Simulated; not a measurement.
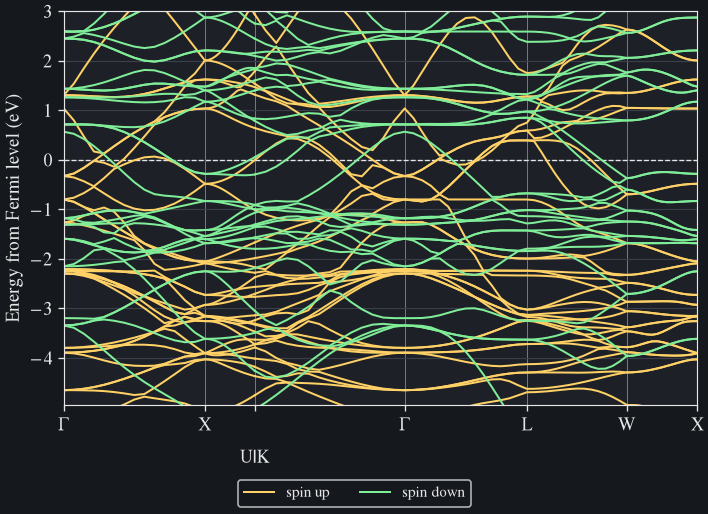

Band structure. Energies are counted from the Fermi level.

**Which of these calculations gave it?**
A. NaNiO₂, space group R-3m (No. 166), 4 atoms in the cell; r2SCAN
B. ZrFe₂, space group Fd-3m, 6 atoms in the cell; r2SCAN
C. SiC, space group P1 (No. 1), 20 atoms in the cell; PBE
D. TiAl₂O₅, space group Cmcm (No. 63), 16 atoms in the cell; PBE+U

B. A metal: 4 spin-up and 3 spin-down bands cross the Fermi level along this path. At X the nearest levels lie 0.29 eV below and 1.03 eV above the Fermi level. A face-centred cubic lattice: the path Γ–X–U|K–Γ–L–W–X runs through the special points of its Brillouin zone.

Level of theory: DFT r2SCAN, scalar-relativistic, plane waves, PAW, spin-polarised, 10×10×10 k mesh, 500 eV cutoff.

The run may have settled in a state above the lowest, so this need not be the ground state.

Timing: 4 timed runs behind this (inputs of 4 to 20 atoms) needed 52 s to 6.7 min of wall time each, on 1 to 4 threads of various Arm Neoverse and Intel Xeon processors. The hosts were shared with other jobs. The program was a development build.
